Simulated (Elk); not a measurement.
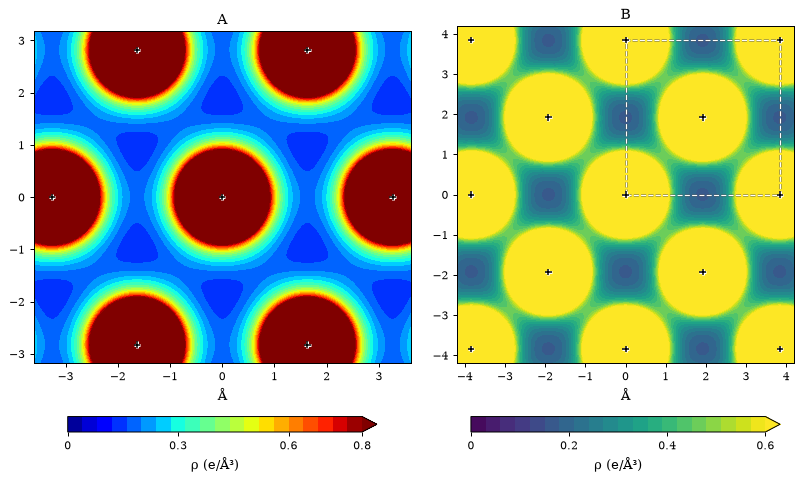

The total electron density of 2 systems, each on a plane through atoms (crosses mark nuclei in the plane).

Theory: DFT, PBE, all-electron APW+lo, Dirac cores, scalar-relativistic bands in Elk.

System 1: Sb, the (111) plane of the conventional cell. Space group Fm-3m.

System 2: Ir, the (100) plane of the conventional cell. Space group Fm-3m; computed without spin polarisation.

```
Ir
1.0
     3.83940    0.00000    0.00000
     0.00000    3.83940    0.00000
     0.00000    0.00000    3.83940
Ir
4
Cartesian
  0.0000 0.0000 0.0000
  1.9197 1.9197 0.0000
  1.9197 0.0000 1.9197
  0.0000 1.9197 1.9197
```

**Match each panel to its system.**

Panel A is system 1, Sb: the plane holds Sb. Sb–Sb (3.26 Å): ρ at the midpoint is about 0.19 e/Å³. Panel B is system 2, Ir: the plane holds Ir. Ir–Ir (2.71 Å): ρ at the midpoint is about 0.46 e/Å³.

Time and hardware: of two timed runs behind this, the shorter needed 25 s of wall time and the longer 52 s, on one thread of Arm Neoverse V1. Launch command: `OMP_NUM_THREADS=1 elk`. The hosts were shared with other jobs, which can slow a run.
